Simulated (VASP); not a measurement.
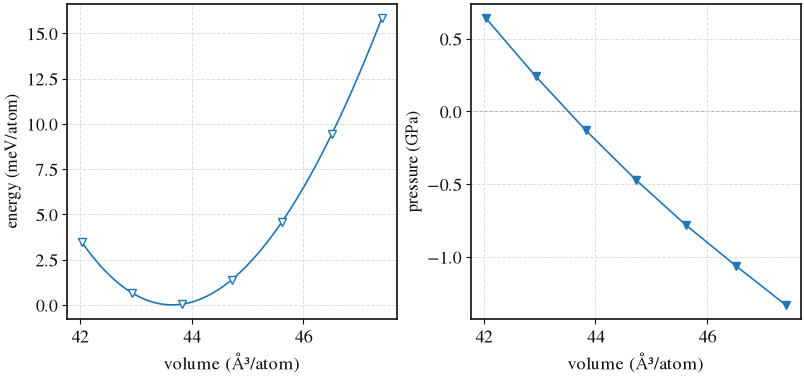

Computed with VASP 6.6.1: plane-wave DFT, no spin polarisation; energies at scaled volumes of the given cell, shape and fractions fixed, counted from the fit's minimum, third-order Birch-Murnaghan fit. Level: r2SCAN.

- k mesh: 8×8×4
- occupations: Fermi–Dirac
- smearing width: 0.05 eV
- potentials: VASP PAW PBE potentials, recommended
- wave cutoff: 520 eV

Cell as given: a = 3.980 Å, b = 3.980 Å, c = 6.520 Å, α = 90.00°, β = 90.00°, γ = 120.00°; 2 atoms.

Caption: Energy and pressure against volume for Ca, space group P6_3/mmc (No. 194).

A third-order Birch–Murnaghan fit gives V0 = 43.65 Å³/atom, B0 = 17.6 GPa and B′ = 3.1. The energy is 3.45 meV/atom at volume 42.04 Å³/atom and 15.83 meV/atom at 47.40 Å³/atom; the lowest computed point is at volume 43.83 Å³/atom (0.04 meV/atom), and no other minimum shows. The pressure falls from 0.64 GPa at volume 42.04 Å³/atom to −1.33 GPa at 47.40 Å³/atom, and changes sign near 43.51 Å³/atom.

Note: the atomic fractions, and in a volume scan the shape, are frozen while scaling, which makes layered, chain and framework solids too stiff.

Wall times with 2 atoms in the input: r2SCAN single point, 4.1 min; r2SCAN equation of state (7 runs), 3 to 30 min each. They ran on one MPI rank of Intel Xeon Platinum 8488C (Sapphire Rapids). Launch command: `mpirun -np 1 vasp_std > vasp.out`. Each time covers all that its run computed. The hosts were shared, so the times are rough.
